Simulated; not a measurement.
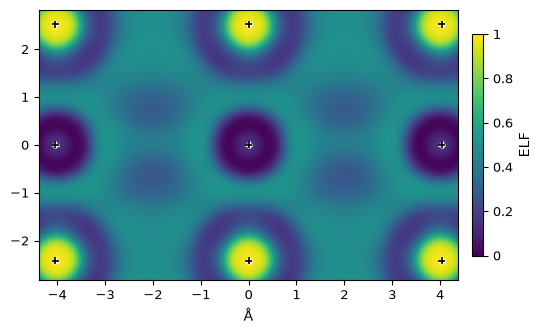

The electron localisation function on a plane through atoms (crosses mark nuclei in the plane).

Computed with DFT PBE, scalar-relativistic, plane waves, PAW.

Candidates:
A. AlCo, a = 4.03 Å, b = 4.03 Å, c = 4.94 Å, α = 90.00°, β = 90.00°, γ = 120.00°. Space group R3m; a structure from a database of computed crystals, not necessarily the ambient phase; changed on purpose from its base cell (all Co atoms moved -0.050 Å, as atom 2 towards its neighbour atom 1 (Al) at 2.470 A); not relaxed (largest force 0.4 eV/Å); computed without spin polarisation.
B. GaN, a = 6.43 Å, b = 6.43 Å, c = 6.43 Å, α = 60.00°, β = 60.00°, γ = 60.00°. Space group F-43m; a structure from a database of computed crystals, not necessarily the ambient phase.
C. MgGa$_{7}$N$_{8}$ (cell with a defect), a = 6.43 Å, b = 6.43 Å, c = 6.43 Å, α = 60.00°, β = 60.00°, γ = 60.00°. Spin-polarised.

Which system is this?

Answer. Candidate A: AlCo on the (010) plane of the conventional cell, which holds Al and Co. Al–Co (2.42 Å): the ELF is about 0.40 at the midpoint.

Wall times: PBE single point (2 runs, 2 to 16 atoms), 2.6 to 41 s each on 1 to 4 threads; PBE relaxation (16 atoms), 2.3 min on 4 threads. They ran on Arm Neoverse V1. This isn't a like-for-like benchmark. The hosts were shared, and the program was a development build.
